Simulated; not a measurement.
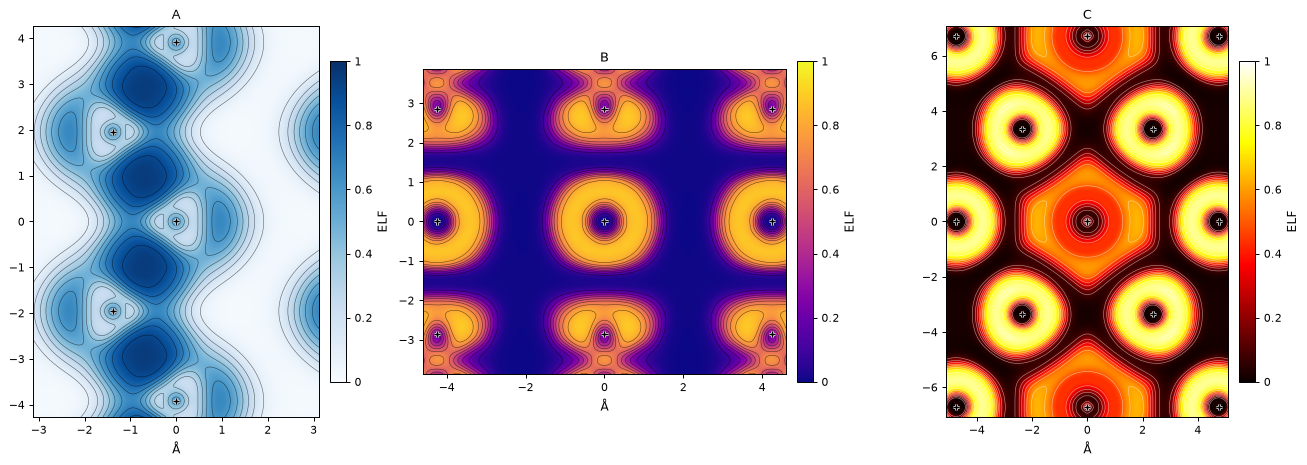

The ELF of 3 systems, each on a plane through atoms (crosses mark nuclei in the plane).

Method: DFT, PBE, PAW with the program's default frozen-core files, scalar-relativistic.

System 1: RbO₂, the (010) plane of the conventional cell. Space group I4/mmm; computed without spin polarisation.

System 2: Si, the (011) plane of the conventional cell. Space group Fd-3m; computed pressure about −3 GPa in this cell.

```cif
data_structure
_symmetry_space_group_name_H-M 'P 1'
_symmetry_Int_Tables_number 1
_cell_length_a 5.5375
_cell_length_b 5.5375
_cell_length_c 5.5375
_cell_angle_alpha 90.000
_cell_angle_beta 90.000
_cell_angle_gamma 90.000
_cell_volume 169.80
loop_
_atom_site_label
_atom_site_type_symbol
_atom_site_fract_x
_atom_site_fract_y
_atom_site_fract_z
_atom_site_occupancy
Si1 Si 0.00000 0.00000 0.00000 1
Si2 Si 0.50000 0.50000 0.00000 1
Si3 Si 0.50000 0.00000 0.50000 1
Si4 Si 0.00000 0.50000 0.50000 1
Si5 Si 0.25000 0.25000 0.25000 1
Si6 Si 0.75000 0.75000 0.25000 1
Si7 Si 0.75000 0.25000 0.75000 1
Si8 Si 0.25000 0.75000 0.75000 1
```

System 3: Cs₃Bi, the (101) plane of the conventional cell. Space group Fm-3m; a generated structure, not necessarily the stable one.

Match each panel to its system.

Panel A is system 2, Si: the plane holds Si. Si–Si (2.40 Å): the ELF peaks at about 0.95 between the atoms; localised, covalent bonding. Panel B is system 1, RbO₂: the plane holds Rb and O. Rb–O (2.85 Å): the ELF is about 0.05 at the midpoint: no shared electron pair shows on this line. Panel C is system 3, Cs₃Bi: the plane holds Bi and Cs. Cs–Bi (4.12 Å): the ELF peaks at about 0.55 in the valence shell of Bi, 1.5 Å from its nucleus, and drops to about 0.10 between the two atoms: no localised pair shows between them.

Cost: 3 timed runs behind this (inputs of 2 to 4 atoms) took 1.7 to 63 s of wall time each, on one thread of Intel Xeon Platinum 8488C (Sapphire Rapids), where recorded. Launch command: `dft run input.yaml --threads 1 --pin off --max-ram 3072MiB --backend cpu --events-out ev --progress --plain --runs-dir out`. Some hosts were shared, and the program was a development build.
